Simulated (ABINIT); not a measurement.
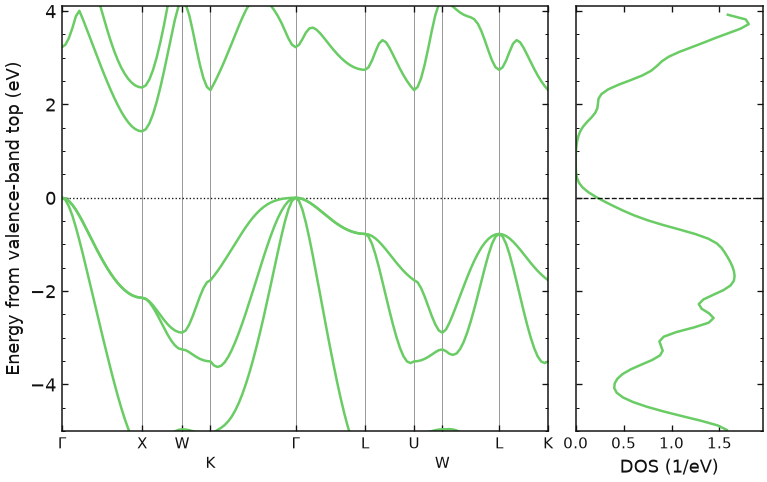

Band structure and density of states. Energies are counted from the top of the valence band. The path runs straight from each named point to the next. The DOS curve is built from the levels of the k mesh with Gaussians 0.55 eV wide, which also blur the band edges; ripples of that width can come from the mesh.

This input was run:

```
# Datasets: ground state, then fixed potential
ndtset 2

# Pseudopotentials
pp_dirpath "./"
pseudos "P.GGA_PBE-JTH.xml, Al.GGA_PBE-JTH.xml"

# Structure
acell 3.8544390642 3.8544390642 3.8544390642 Angstrom
rprim
     0.0000000000     0.7071067812     0.7071067812
     0.7071067812     0.0000000000     0.7071067812
     0.7071067812     0.7071067812     0.0000000000
ntypat 2
znucl 15 13
natom 2
typat 1 2
xred
     0.7500000000     0.7500000000     0.7500000000
     0.0000000000     0.0000000000     0.0000000000

# Plane-wave basis
ecut 20.0
pawecutdg 40.0
pawxcdev 0

# Exchange and correlation
ixc -116133

# Bands and occupations
occopt 3
tsmear 0.05 eV

# SCF cycle
nstep 100

# Output
iomode 3
prtwf 0
prteig 0
prtebands 0
prtden1 1

# Dataset 1
kptopt1 1
ngkpt1 8 8 8
nshiftk1 1
shiftk1 0.0 0.0 0.0
nband1 8
tolvrs1 1.0e-9

# Dataset 2: bands along G-X-W-K-G-L-U-W-L-K
iscf2 -2
getden2 1
nband2 14
nbdbuf2 4
tolwfr2 1.0e-11
kptopt2 -9
ndivsm2 8
prteig2 1
kptbounds2
     0.0000000000     0.0000000000     0.0000000000
     0.5000000000     0.0000000000     0.5000000000
     0.5000000000     0.2500000000     0.7500000000
     0.3750000000     0.3750000000     0.7500000000
     0.0000000000     0.0000000000     0.0000000000
     0.5000000000     0.5000000000     0.5000000000
     0.6250000000     0.2500000000     0.6250000000
     0.5000000000     0.2500000000     0.7500000000
     0.5000000000     0.5000000000     0.5000000000
     0.3750000000     0.3750000000     0.7500000000
```

System: zincblende AlP, space group F-43m (No. 216), 2 atoms in the primitive cell.

Computed with ABINIT: PBEsol, JTH PAW PBE v2.0, no spin polarisation, no spin-orbit coupling, 8×8×8 k mesh, 544 eV cutoff.

Question: Read off the fundamental gap and say whether it is direct.

Answer: A semiconductor. The gap along this path is 1.42 eV and indirect, from the valence-band top at Γ to the conduction-band bottom at X; the smallest direct gap is 3.23 eV, at Γ.

Question: What are the direct gaps at X, K and Γ?

Answer: The direct gaps are 3.57 eV at X, 4.07 eV at K and 3.23 eV at Γ.

The PAW data sets were made with another functional. LDA, GGA and most meta-GGA functionals understate gaps.

Time and hardware: the PBEsol band structure behind this (2 atoms in its input) took 33 s of wall time on one thread of Intel Xeon 6975P-C (Granite Rapids). Command: `abinit run.abi > log 2>&1`. The host was shared, so the time is rough.
